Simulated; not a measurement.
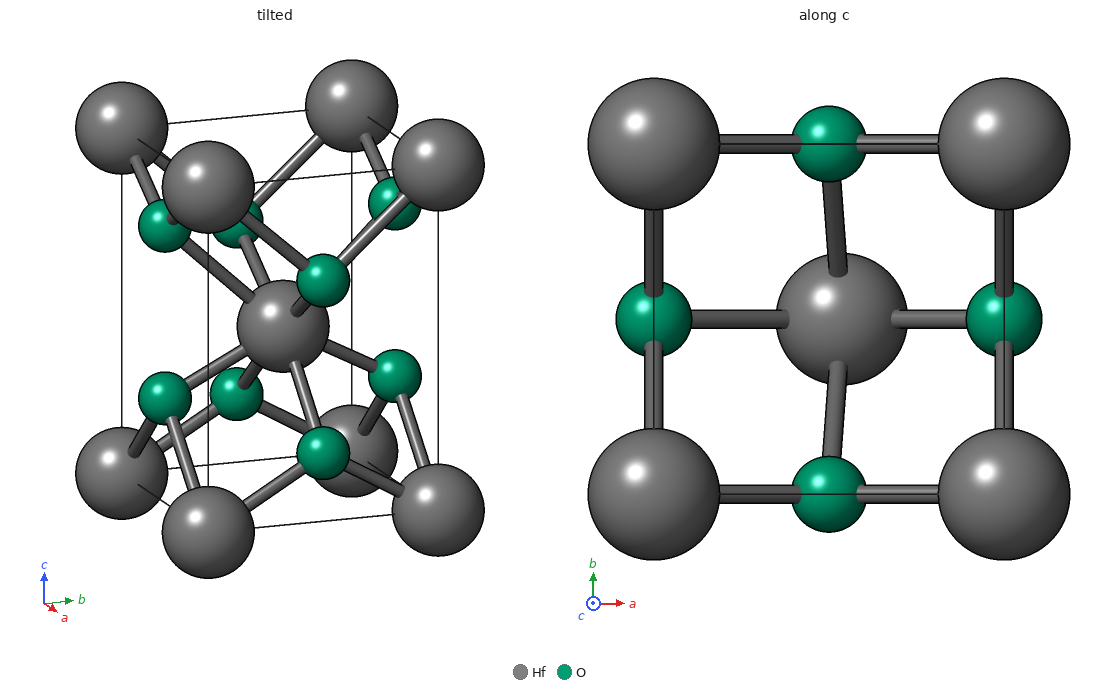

Ball-and-stick drawing of the structure, looking slightly off an axis and along the c axis. Thin lines show the conventional unit cell, with boundary atoms drawn in all their periodic places.

Q: What is the chemical formula?

A: HfO$_{2}$. The cell holds 2 Hf, 4 O, counting shared atoms by their share.

Q: What kind of lattice is this?

A: Primitive monoclinic.

Q: Identify the space group.

A: Pm (No. 6).

Q: To which atoms is each Hf bonded?

A: Eight O in a distorted cubic arrangement. Some metal-metal contacts may not be counted.

Q: What extended units do the bonds make?

A: The bonds build a three-dimensional framework.

Origin of the cell: a structure listed in the Materials Project. The cell was then strained or its atoms displaced on purpose. An electronic-structure calculation with the program was run on it.

At this level of theory the run's own cell isn't at rest (compressed, at 6 GPa and forces up to 2.1 eV/Å), so its distances can differ from those at equilibrium, the more so the softer the solid.

Timing: the r2SCAN single point behind this (6 atoms in its input) needed 6.2 s of wall time on 2 threads of AMD EPYC 9R45 (Zen 5), with a peak memory of 0.62 GiB. The host was shared with other jobs. The program was a development build.
